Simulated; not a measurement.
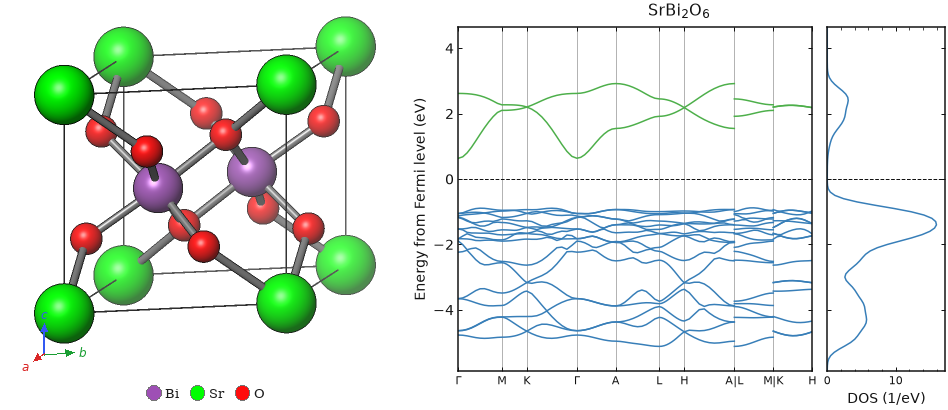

Band structure and density of states, beside the structure. Energies are counted from the Fermi level. The DOS curve is built from the levels of the k mesh with Gaussians 0.55 eV wide, which also blur the band edges; ripples of that width can come from the mesh.

Calculation on SrBi$_{2}$O$_{6}$, space group P-31m, 9 atoms in the cell; a = 5.541 Å, c = 5.340 Å (hexagonal axes).

Method: PBE, built-in PAW, no spin polarisation, no spin-orbit coupling, 6×6×5 k mesh, 420 eV cutoff, Fermi-Dirac smearing of 0.05 eV.

### Is there a gap? Give its size, its kind and where the band edges lie.

The material is gapped. The gap along this path is 1.52 eV and indirect, from the valence-band top between L and M to the conduction-band bottom at Γ; the smallest direct gap is 1.69 eV, at Γ. Points of the k mesh off the path narrow it to 1.45 eV. At A the top valence band lies only 0.05 eV lower.

### Where is the tallest peak of the filled states in the window?

Within the window shown, the tallest peak of the filled states lies 0.6 eV under the valence-band top, at about 16 states per eV and cell.

### How much do the top valence band and the lowest conduction band disperse along the path?

The top valence band spans 0.2 eV and the lowest conduction band 1.6 eV; the flat valence band points to heavy, poorly mobile holes.

Spin-orbit coupling is left out, which matters for Bi. The cell is at 5 GPa in this functional.

Timing: the PBE band structure behind this (9 atoms in its input) needed 11 s of wall time on 4 threads of Intel Xeon at 2.7 GHz. Launch command: `dft run input.yaml --threads 4 --pin off --max-ram 11264MiB --backend cpu --events-out ev --progress --plain --runs-dir out`. The host was shared, so the time is rough. The program was a development build.
